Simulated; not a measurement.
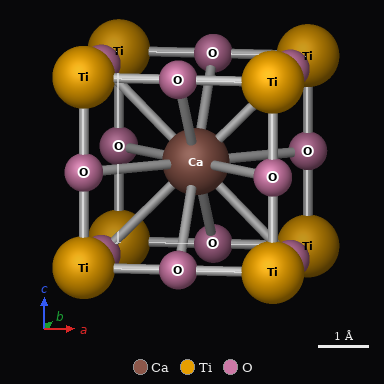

Crystal structure, ball-and-stick style, seen slightly off an axis. The outline marks the conventional unit cell. Cell: a = 3.88 Å, b = 3.88 Å, c = 3.88 Å, α = 90.00°, β = 90.00°, γ = 90.00°.

The structure comes from a structure as deposited in the Crystallography Open Database. Earlier steps of the study may have refined or changed the cell and positions. A calculation with the program used it as input.

> Notes on the structure:

The material is CaTiO$_{3}$. Its lattice is primitive cubic, its space group Pm-3m (No. 221). Among the common structure types it is cubic perovskite. Cell content 1 Ca, 1 Ti, 3 O; Z = 1. Ca is coordinated by twelve O in a cuboctahedral arrangement at about 2.7 Å. About every Ti there are six O in an octahedral arrangement at about 1.9 Å. Around each O lie four Ca and two Ti in a distorted octahedral arrangement (about 2.7 Å to Ca, 1.9 Å to Ti). The bonds build a three-dimensional framework.

Method used: unnamed code, DFT PBE, scalar-relativistic, plane waves, PAW. It ran with a cutoff energy of 420 eV, k-points about 0.20 Å⁻¹ apart, Gaussian smearing of 0.02 eV, no spin polarisation.

> Is the electronic structure metallic or gapped?

A semiconductor at this level, with a gap of 1.89 eV, indirect.

> What charge does Bader's analysis assign to each element?

Ca +1.61 e; Ti +2.25 e; O -1.29 e.

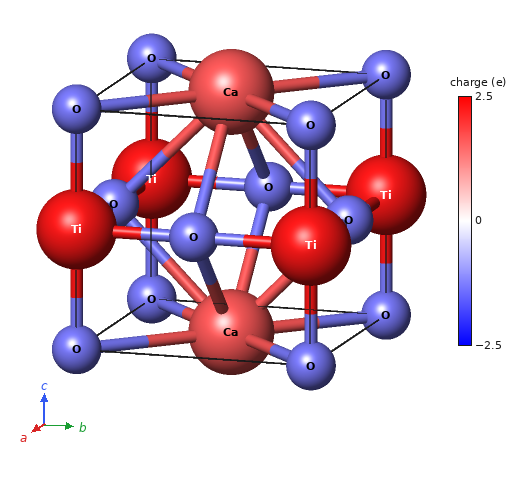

The atoms coloured by those charges. The run's cell of 5 atoms is drawn, so axes and origin can differ from the first picture.

> Does this geometry sit at a stationary point of the energy?

Yes. All forces vanish to within 0.01 eV/Å. The pressure is 0.0 GPa, close to zero.

Timing: the PBE single point behind this (5 atoms in its input) took 36 s of wall time on one thread (processor not recorded). The program was a development build.
